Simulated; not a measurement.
**HfO₂: geometry relaxation (part 1 of 3)**

HfO₂ (12 atoms in the cell), computed with DFT PBEsol, scalar-relativistic, plane waves, PAW, no spin polarisation.

The structure derives from a Materials Project entry. Figures and captions count atoms from 1; the log counts them from 0 in places.

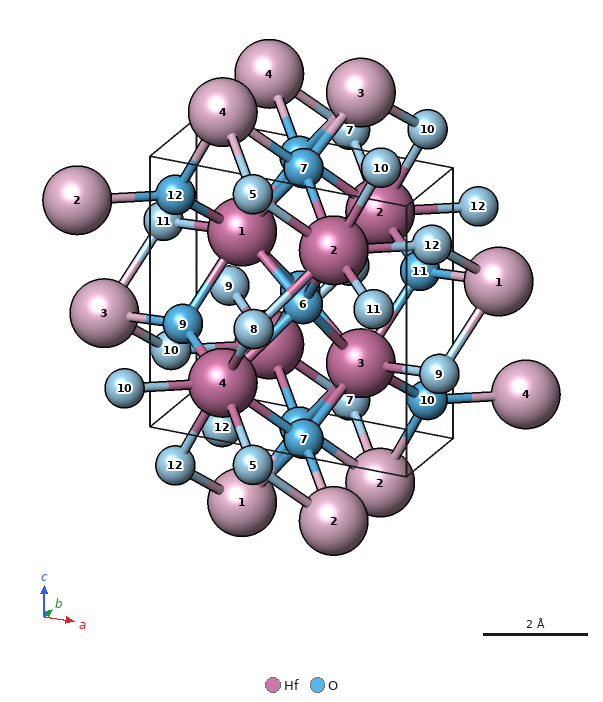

*The starting structure (ball-and-stick view of the cell of the calculation, seen slightly off an axis; neighbours outside the cell are drawn fainter; atoms are numbered from 1 in the order of the input).*

**Input**
```yaml
crystal:
  lattice:
    - [5.0941750112, 0.0, 0.0]
    - [0.0, 5.1506447, 0.0]
    - [-0.8761689838, 0.0, 5.2029534954]
  atoms:
    - { symbol: Hf, position: [0.27613578, 0.45806468, 0.70790733] }
    - { symbol: Hf, position: [0.72386422, 0.95806468, 0.79209267] }
    - { symbol: Hf, position: [0.72386422, 0.54193532, 0.29209267] }
    - { symbol: Hf, position: [0.27613578, 0.04193532, 0.20790733] }
    - { symbol: O, position: [0.44799782, 0.74252595, 0.97857799] }
    - { symbol: O, position: [0.55200218, 0.24252595, 0.52142201] }
    - { symbol: O, position: [0.55200218, 0.25747405, 0.02142201] }
    - { symbol: O, position: [0.44799782, 0.75747405, 0.47857799] }
    - { symbol: O, position: [0.06836078, 0.33075888, 0.34625278] }
    - { symbol: O, position: [0.93163922, 0.83075888, 0.15374722] }
    - { symbol: O, position: [0.93163922, 0.66924112, 0.65374722] }
    - { symbol: O, position: [0.06836078, 0.16924112, 0.84625278] }
basis:
  ecutwfc: 420
kpoints:
  mp_grid: { grid: [4, 4, 4] }
hamiltonian:
  xc: pbesol
scf:
  occupations: { method: gaussian, width: 0.02 }
output:
  forces: true
  stress: true
  eigenvalues: true
  write_density: true
  write_potential: true
  elf: true
  volumetric_format: npy
relax:
  adjacent_minimum: "off"
  f_tol: 0.005
  max_steps: 80
  cell: { stress_tol: 0.05 }
```

Hardware: 8 threads of Arm Neoverse V1, 112 GiB of memory available, shared host.

Launched with:
```bash
dft run input.yaml --threads 8 --pin off --max-ram 16384MiB --backend cpu --events-out ev --progress --plain --runs-dir out
```

**Log**
```
Engine: dft, aarch64-unknown-linux-gnu
Pseudopotentials: kind: paw
Pseudopotential: Hf, paw, valence charge 26, recommended cutoff 420 eV (normal), Hf.paw
Pseudopotential: O, paw, valence charge 6, recommended cutoff 420 eV (normal), O.paw
Functional definition: PBEsol
  exchange = pbesol_x
  correlation = pbesol_c
Crystal: 12 atoms, lattice volume = 136.517 Å³
Basis set: ecut = 420 eV, 2677 PW (Γ), exchange–correlation on 72×72×72 points (8 copies of the dense FFT grid, shifted against one another)
Bands: 92, of which v1, the nominal top of the filled ones, is band 76 counted from 1 (75 counted from 0)
Symmetry: 4 space group operations
Space group: P21/c (ITA 14), of the structure as read, at distance tolerance 5.1e-5 Å
k-points: 30 of 64
Non-local potential: Hf, projectors of the file, l = 0: 3, l = 1: 2, l = 2: 2, l = 3: 3
Non-local potential: O, projectors of the file, l = 0: 2, l = 1: 2, l = 2: 1
PAW form: soft (Blöchl's): semilocal exchange-correlation on the pseudo side does not see the compensation charge
PAW frozen core: Hf, regenerated for the run's functional, and the local potential with it (the file was generated under x = pbe(κ = 0.804, μ = 0.2195149727645171), c = pbe(β = 0.06672455060314922))
PAW frozen core: O, regenerated for the run's functional, and the local potential with it (the file was generated under x = pbe(κ = 0.804, μ = 0.2195149727645171), c = pbe(β = 0.06672455060314922))
PAW one-centre angular grid: Hf, 590 points (default); XC on 64 Gauss nodes
PAW one-centre angular grid: O, 110 points (default); XC on 64 Gauss nodes
Initial density: superposition of atomic densities (neutral atoms: chi_scale 0, normalization atom), corrected by the library's trained network
Initial wavefunctions: pseudopotential atomic-orbital guess
Functional: x = pbesol(κ = 0.804, μ = 0.12345679012345678), c = pbesol(β = 0.046)
SCF iter   1: F=—  HF=-66901.241241 eV  |F-HF|=—  |Δ(HF+E_count)|=         —  Δρ=1.87e-2  dr2=3.89e-1  ethr=1.77e-3  ⟨swp⟩=6.0  Hψ=8583  notcnv=0  defer=137
preconditioner: auto → Resta (q_TF=auto, 2.778 Å⁻¹)  ε∞=5.4  [insulator: Δε(μ)=3.812 eV  Ē_g=18.125 eV  σ=0.020 eV  W_gap=1.00  n_scr=48 (ndim 8)  ℏωp=38.1 eV  f_vac=0.075  D(μ)=0.00/eV (n_scr^D=0)  ε∞_Penn≈5.4]
SCF iter   2: F=—  HF=-66901.142673 eV  |F-HF|=—  |Δ(HF+E_count)|=   9.86e-2  Δρ=2.97e-3  dr2=4.40e-3  ethr=2.56e-4  ⟨swp⟩=2.0  Hψ=4969  notcnv=0  defer=312
SCF iter   3: F=—  HF=-66901.142919 eV  |F-HF|=—  |Δ(HF+E_count)|=   2.46e-4  Δρ=1.52e-3  dr2=1.56e-3  ethr=2.89e-6  ⟨swp⟩=2.0  Hψ=4209  notcnv=0  defer=312
SCF iter   4: F=—  HF=-66901.143436 eV  |F-HF|=—  |Δ(HF+E_count)|=   5.17e-4  Δρ=6.35e-4  dr2=3.71e-4  ethr=1.02e-6  ⟨swp⟩=2.0  Hψ=4171  notcnv=0  defer=312
SCF iter   5: F=—  HF=-66901.143287 eV  |F-HF|=—  |Δ(HF+E_count)|=   1.49e-4  Δρ=1.47e-4  dr2=2.69e-5  ethr=2.44e-7  ⟨swp⟩=2.1  Hψ=4482  notcnv=0  defer=312
SCF iter   6: F=—  HF=-66901.143270 eV  |F-HF|=—  |Δ(HF+E_count)|=   1.65e-5  Δρ=2.79e-5  dr2=1.25e-6  ethr=1.77e-8  ⟨swp⟩=2.0  Hψ=4728  notcnv=0  defer=312
SCF iter   7: F=—  HF=-66901.143271 eV  |F-HF|=—  |Δ(HF+E_count)|=   7.56e-7  Δρ=1.19e-5  dr2=1.82e-7  ethr=8.25e-10  ⟨swp⟩=2.0  Hψ=4728  notcnv=0  defer=312
SCF iter   8: F=-66901.143271 eV  HF=-66901.143271 eV  |F-HF|=3.96e-8  |Δ(HF+E_count)|=   3.36e-8  Δρ=7.97e-6  dr2=7.50e-8  ethr=6.58e-11  ⟨swp⟩=14.1  Hψ=20070  notcnv=0
SCF 1 converged in 8 iterations: F = -66901.143271 eV  dr2 = 7.50e-8
  greatest PAW one-centre occupation: 0.999 electrons in one spin orbital (limit 2), on the Hf atom at site 3 (counted from 0), in its partial waves of l = 3
relax step   1: F+E_penalty+E_count = -66901.14327123 eV  Δ(F+E_penalty+E_count) = +0.000e0 eV  max|allowed force component| = 1.510e-1 eV/Å  Δτ_max = 0.0000 Å  P = +1.676 GPa  Ω = 136.517 Å³  (8 SCF iters, dr2 threshold 1.00e-7 eV, accepted)
Crystal: 12 atoms, lattice volume = 137.457 Å³
Basis set: ecut = 420 eV, 2685 PW (Γ), exchange–correlation on 72×72×72 points (8 copies of the dense FFT grid, shifted against one another)
Initial density: handed on by an earlier stage of this run
Initial wavefunctions: those handed on with the density
iter 1 solved again at ethr=2.73e-6 eV; its pass at ethr=3.10e-3 eV (dr2=4.15e-3 eV) is discarded
SCF iter   1: F=—  HF=-66901.145552 eV  |F-HF|=—  |Δ(HF+E_count)|=         —  Δρ=2.06e-3  dr2=3.68e-3  ethr=2.73e-6  ⟨swp⟩=2.1  Hψ=11274  notcnv=0
preconditioner: auto → Resta (q_TF=auto, 2.774 Å⁻¹)  ε∞=5.4  [insulator: Δε(μ)=3.954 eV  Ē_g=18.132 eV  σ=0.020 eV  W_gap=1.00  n_scr=48 (ndim 8)  ℏωp=38.0 eV  f_vac=0.075  D(μ)=0.00/eV (n_scr^D=0)  ε∞_Penn≈5.4]
SCF iter   2: F=—  HF=-66901.144654 eV  |F-HF|=—  |Δ(HF+E_count)|=   8.98e-4  Δρ=9.30e-4  dr2=7.84e-4  ethr=2.42e-6  ⟨swp⟩=2.0  Hψ=4455  notcnv=0
SCF iter   3: F=—  HF=-66901.144397 eV  |F-HF|=—  |Δ(HF+E_count)|=   2.56e-4  Δρ=3.53e-4  dr2=1.58e-4  ethr=5.16e-7  ⟨swp⟩=2.3  Hψ=3964  notcnv=0
SCF iter   4: F=—  HF=-66901.144364 eV  |F-HF|=—  |Δ(HF+E_count)|=   3.30e-5  Δρ=9.36e-5  dr2=1.97e-5  ethr=1.04e-7  ⟨swp⟩=2.0  Hψ=4454  notcnv=0
SCF iter   5: F=—  HF=-66901.144368 eV  |F-HF|=—  |Δ(HF+E_count)|=   3.58e-6  Δρ=6.98e-5  dr2=5.20e-6  ethr=1.30e-8  ⟨swp⟩=2.0  Hψ=5040  notcnv=0
SCF iter   6: F=-66901.144367 eV  HF=-66901.144368 eV  |F-HF|=3.89e-7  |Δ(HF+E_count)|=   4.45e-8  Δρ=2.68e-5  dr2=1.06e-6  ethr=7.89e-10  ⟨swp⟩=8.7  Hψ=21660  notcnv=0
SCF 2 converged in 6 iterations: F = -66901.144367 eV  dr2 = 1.06e-6
  greatest PAW one-centre occupation: 0.999 electrons in one spin orbital (limit 2), on the Hf atom at site 2 (counted from 0), in its partial waves of l = 3
relax step   2: F+E_penalty+E_count = -66901.14436742 eV  Δ(F+E_penalty+E_count) = -1.096e-3 eV  max|allowed force component| = 4.139e-2 eV/Å  Δτ_max = 0.0070 Å  P = -0.333 GPa  Ω = 137.457 Å³  energy of the carried Pulay correction = -4.948e-3 eV  (6 SCF iters, dr2 threshold 1.20e-6 eV, accepted)
Crystal: 12 atoms, lattice volume = 137.358 Å³
iter 1 solved again at ethr=1.37e-7 eV; its pass at ethr=3.10e-3 eV (dr2=2.08e-4 eV) is discarded
SCF iter   1: F=—  HF=-66901.145909 eV  |F-HF|=—  |Δ(HF+E_count)|=         —  Δρ=5.71e-4  dr2=2.00e-4  ethr=1.37e-7  ⟨swp⟩=3.0  Hψ=10348  notcnv=0
preconditioner: auto → Resta (q_TF=auto, 2.775 Å⁻¹)  ε∞=5.4  [insulator: Δε(μ)=3.968 eV  Ē_g=18.144 eV  σ=0.020 eV  W_gap=1.00  n_scr=48 (ndim 8)  ℏωp=38.0 eV  f_vac=0.073  D(μ)=0.00/eV (n_scr^D=0)  ε∞_Penn≈5.4]
SCF iter   2: F=—  HF=-66901.145825 eV  |F-HF|=—  |Δ(HF+E_count)|=   8.45e-5  Δρ=2.83e-4  dr2=4.26e-5  ethr=1.32e-7  ⟨swp⟩=2.4  Hψ=4901  notcnv=0
SCF iter   3: F=—  HF=-66901.145820 eV  |F-HF|=—  |Δ(HF+E_count)|=   5.28e-6  Δρ=7.55e-5  dr2=5.25e-6  ethr=2.81e-8  ⟨swp⟩=2.4  Hψ=4982  notcnv=0
SCF iter   4: F=—  HF=-66901.145819 eV  |F-HF|=—  |Δ(HF+E_count)|=   4.65e-7  Δρ=2.37e-5  dr2=7.12e-7  ethr=3.45e-9  ⟨swp⟩=2.0  Hψ=4442  notcnv=0
SCF iter   5: F=-66901.145819 eV  HF=-66901.145819 eV  |F-HF|=2.81e-8  |Δ(HF+E_count)|=   4.27e-8  Δρ=8.48e-6  dr2=8.44e-8  ethr=3.65e-10  ⟨swp⟩=12.2  Hψ=21183  notcnv=0
SCF 3 converged in 5 iterations: F = -66901.145819 eV  dr2 = 8.44e-8
relax step   3: F+E_penalty+E_count = -66901.14581910 eV  Δ(F+E_penalty+E_count) = -1.452e-3 eV  max|allowed force component| = 1.789e-2 eV/Å  Δτ_max = 0.0036 Å  P = -0.120 GPa  Ω = 137.358 Å³  energy of the carried Pulay correction = -4.431e-3 eV  (5 SCF iters, dr2 threshold 5.55e-7 eV, accepted)
Crystal: 12 atoms, lattice volume = 137.185 Å³
Basis set: ecut = 420 eV, 2681 PW (Γ), exchange–correlation on 72×72×72 points (8 copies of the dense FFT grid, shifted against one another)
iter 1 solved again at ethr=1.40e-6 eV; its pass at ethr=3.10e-3 eV (dr2=2.13e-3 eV) is discarded
SCF iter   1: F=—  HF=-66901.148108 eV  |F-HF|=—  |Δ(HF+E_count)|=         —  Δρ=1.96e-3  dr2=2.17e-3  ethr=1.40e-6  ⟨swp⟩=2.8  Hψ=10080  notcnv=0
preconditioner: auto → Resta (q_TF=auto, 2.775 Å⁻¹)  ε∞=5.4  [insulator: Δε(μ)=3.953 eV  Ē_g=18.148 eV  σ=0.020 eV  W_gap=1.00  n_scr=48 (ndim 8)  ℏωp=38.0 eV  f_vac=0.073  D(μ)=0.00/eV (n_scr^D=0)  ε∞_Penn≈5.4]
SCF iter   2: F=—  HF=-66901.147987 eV  |F-HF|=—  |Δ(HF+E_count)|=   1.22e-4  Δρ=1.08e-3  dr2=7.37e-4  ethr=1.40e-6  ⟨swp⟩=1.0  Hψ=2760  notcnv=0
SCF iter   3: F=—  HF=-66901.148003 eV  |F-HF|=—  |Δ(HF+E_count)|=   1.64e-5  Δρ=2.86e-4  dr2=9.34e-5  ethr=4.85e-7  ⟨swp⟩=2.0  Hψ=4429  notcnv=0
SCF iter   4: F=—  HF=-66901.147947 eV  |F-HF|=—  |Δ(HF+E_count)|=   5.68e-5  Δρ=7.60e-5  dr2=6.90e-6  ethr=6.14e-8  ⟨swp⟩=2.0  Hψ=4441  notcnv=0
SCF iter   5: F=—  HF=-66901.147948 eV  |F-HF|=—  |Δ(HF+E_count)|=   9.47e-7  Δρ=2.59e-5  dr2=7.09e-7  ethr=4.54e-9  ⟨swp⟩=2.0  Hψ=4433  notcnv=0
SCF iter   6: F=—  HF=-66901.147948 eV  |F-HF|=—  |Δ(HF+E_count)|=   4.29e-8  Δρ=1.20e-5  dr2=1.34e-7  ethr=8.49e-11  ⟨swp⟩=11.6  Hψ=24285  notcnv=0
SCF iter   7: F=-66901.147948 eV  HF=-66901.147948 eV  |F-HF|=4.03e-9  |Δ(HF+E_count)|=   6.39e-8  Δρ=3.77e-6  dr2=1.77e-8  ethr=8.49e-11  ⟨swp⟩=8.0  Hψ=17387  notcnv=0
SCF 4 converged in 7 iterations: F = -66901.147948 eV  dr2 = 1.77e-8
relax step   4: F+E_penalty+E_count = -66901.14794764 eV  Δ(F+E_penalty+E_count) = -2.129e-3 eV  max|allowed force component| = 1.962e-2 eV/Å  Δτ_max = 0.0242 Å  P = -0.040 GPa  Ω = 137.185 Å³  energy of the carried Pulay correction = -3.519e-3 eV  (7 SCF iters, dr2 threshold 1.29e-7 eV, accepted)
Crystal: 12 atoms, lattice volume = 137.063 Å³
Basis set: ecut = 420 eV, 2689 PW (Γ), exchange–correlation on 72×72×72 points (8 copies of the dense FFT grid, shifted against one another)
iter 1 solved again at ethr=1.03e-6 eV; its pass at ethr=3.10e-3 eV (dr2=1.57e-3 eV) is discarded
SCF iter   1: F=—  HF=-66901.149035 eV  |F-HF|=—  |Δ(HF+E_count)|=         —  Δρ=1.68e-3  dr2=1.61e-3  ethr=1.03e-6  ⟨swp⟩=3.0  Hψ=11347  notcnv=0
preconditioner: auto → Resta (q_TF=auto, 2.776 Å⁻¹)  ε∞=5.4  [insulator: Δε(μ)=3.969 eV  Ē_g=18.148 eV  σ=0.020 eV  W_gap=1.00  n_scr=48 (ndim 8)  ℏωp=38.1 eV  f_vac=0.072  D(μ)=0.00/eV (n_scr^D=0)  ε∞_Penn≈5.4]
SCF iter   2: F=—  HF=-66901.148925 eV  |F-HF|=—  |Δ(HF+E_count)|=   1.09e-4  Δρ=9.17e-4  dr2=5.41e-4  ethr=1.03e-6  ⟨swp⟩=1.0  Hψ=2760  notcnv=0
SCF iter   3: F=—  HF=-66901.148923 eV  |F-HF|=—  |Δ(HF+E_count)|=   1.70e-6  Δρ=1.59e-4  dr2=3.41e-5  ethr=3.56e-7  ⟨swp⟩=2.0  Hψ=4152  notcnv=0
SCF iter   4: F=—  HF=-66901.148868 eV  |F-HF|=—  |Δ(HF+E_count)|=   5.51e-5  Δρ=8.81e-5  dr2=8.80e-6  ethr=2.24e-8  ⟨swp⟩=2.0  Hψ=4508  notcnv=0
SCF iter   5: F=—  HF=-66901.148866 eV  |F-HF|=—  |Δ(HF+E_count)|=   2.53e-6  Δρ=1.77e-5  dr2=4.10e-7  ethr=5.79e-9  ⟨swp⟩=2.0  Hψ=4441  notcnv=0
SCF iter   6: F=—  HF=-66901.148866 eV  |F-HF|=—  |Δ(HF+E_count)|=   2.66e-7  Δρ=5.74e-6  dr2=4.76e-8  ethr=2.69e-10  ⟨swp⟩=2.0  Hψ=4402  notcnv=0
SCF iter   7: F=-66901.148866 eV  HF=-66901.148866 eV  |F-HF|=4.51e-10  |Δ(HF+E_count)|=   3.27e-8  Δρ=2.84e-6  dr2=1.20e-8  ethr=1.81e-11  ⟨swp⟩=11.0  Hψ=19572  notcnv=0
SCF 5 converged in 7 iterations: F = -66901.148866 eV  dr2 = 1.20e-8
relax step   5: F+E_penalty+E_count = -66901.14886611 eV  Δ(F+E_penalty+E_count) = -9.185e-4 eV  max|allowed force component| = 1.322e-2 eV/Å  Δτ_max = 0.0218 Å  P = -0.078 GPa  Ω = 137.063 Å³  energy of the carried Pulay correction = -2.880e-3 eV  (7 SCF iters, dr2 threshold 2.75e-8 eV, accepted)
Crystal: 12 atoms, lattice volume = 137.061 Å³
iter 1 solved again at ethr=1.05e-7 eV; its pass at ethr=3.10e-3 eV (dr2=1.60e-4 eV) is discarded
SCF iter   1: F=—  HF=-66901.149169 eV  |F-HF|=—  |Δ(HF+E_count)|=         —  Δρ=5.05e-4  dr2=1.69e-4  ethr=1.05e-7  ⟨swp⟩=3.1  Hψ=10655  notcnv=0
preconditioner: auto → Resta (q_TF=auto, 2.776 Å⁻¹)  ε∞=5.4  [insulator: Δε(μ)=3.967 eV  Ē_g=18.150 eV  σ=0.020 eV  W_gap=1.00  n_scr=48 (ndim 8)  ℏωp=38.1 eV  f_vac=0.072  D(μ)=0.00/eV (n_scr^D=0)  ε∞_Penn≈5.4]
SCF iter   2: F=—  HF=-66901.149147 eV  |F-HF|=—  |Δ(HF+E_count)|=   2.26e-5  Δρ=2.74e-4  dr2=5.39e-5  ethr=1.05e-7  ⟨swp⟩=1.0  Hψ=2760  notcnv=0
SCF iter   3: F=—  HF=-66901.149089 eV  |F-HF|=—  |Δ(HF+E_count)|=   5.81e-5  Δρ=3.49e-5  dr2=1.83e-6  ethr=3.54e-8  ⟨swp⟩=2.2  Hψ=3775  notcnv=0
SCF iter   4: F=—  HF=-66901.149089 eV  |F-HF|=—  |Δ(HF+E_count)|=   2.54e-7  Δρ=1.93e-5  dr2=3.88e-7  ethr=1.20e-9  ⟨swp⟩=2.0  Hψ=5040  notcnv=0
SCF iter   5: F=-66901.149089 eV  HF=-66901.149089 eV  |F-HF|=1.20e-8  |Δ(HF+E_count)|=   3.38e-7  Δρ=7.49e-6  dr2=5.84e-8  ethr=1.10e-10  ⟨swp⟩=13.1  Hψ=24640  notcnv=0
SCF 6 converged in 5 iterations: F = -66901.149089 eV  dr2 = 5.84e-8
```

Cost: the PBEsol cell relaxation behind this (12 atoms in its input) took 44 s (wall time) on 8 threads of Arm Neoverse V1. The machine was shared, so the time is rough. The program was a development build.
